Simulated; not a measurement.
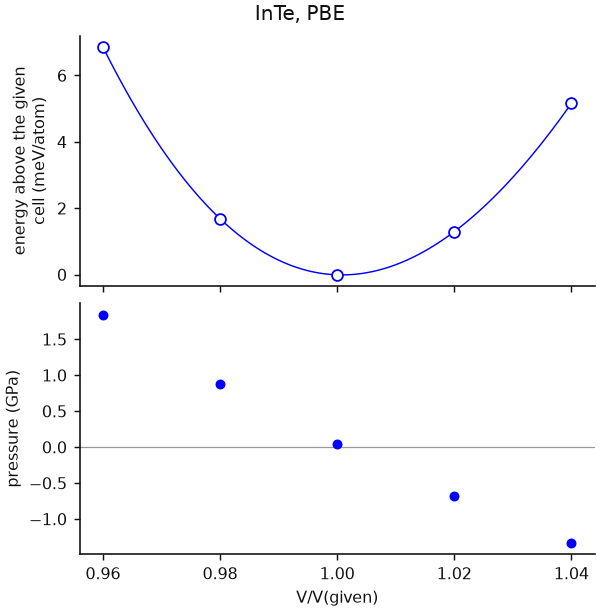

The picture above shows the energy above the given cell and pressure against V/V(given) for InTe, space group Fm-3m (No. 225).

Cell as given: a = 4.443 Å, b = 4.443 Å, c = 4.443 Å, α = 60.00°, β = 60.00°, γ = 60.00°; 2 atoms.

How it was computed, with an electronic-structure code: plane-wave density functional theory, PAW datasets, Gaussian smearing 0.05 eV: equation of state, the given cell scaled in volume with shape and atoms relaxed at each volume (as far as symmetry leaves them free); third-order Birch-Murnaghan fit. Level: PBE, no spin polarisation.

PAW set soft_2; wave cutoff 420 eV; k mesh 10×10×10.

V(given) is 31.00 Å³/atom.

Give the values behind the plot as a table.

```json
{"V/V(given)": "0.96", "energy above the given cell (meV/atom)": "6.86", "pressure (GPa)": "1.840"}
{"V/V(given)": "0.98", "energy above the given cell (meV/atom)": "1.68", "pressure (GPa)": "0.877"}
{"V/V(given)": "1.00", "energy above the given cell (meV/atom)": "0.00", "pressure (GPa)": "0.045"}
{"V/V(given)": "1.02", "energy above the given cell (meV/atom)": "1.29", "pressure (GPa)": "-0.681"}
{"V/V(given)": "1.04", "energy above the given cell (meV/atom)": "5.16", "pressure (GPa)": "-1.332"}
```

Cost: 5 of the runs behind this (PBE single point; inputs of 2 atoms) needed 1.2 to 8.8 s of wall time each (median 1.3 s), on 2 threads of Arm Neoverse V2. Launch command: `dft run input.yaml --threads 2 --pin off --max-ram 2662MiB --backend cpu --events-out ev --progress --plain --runs-dir out`. The hosts were shared with other jobs. The program was a development build.
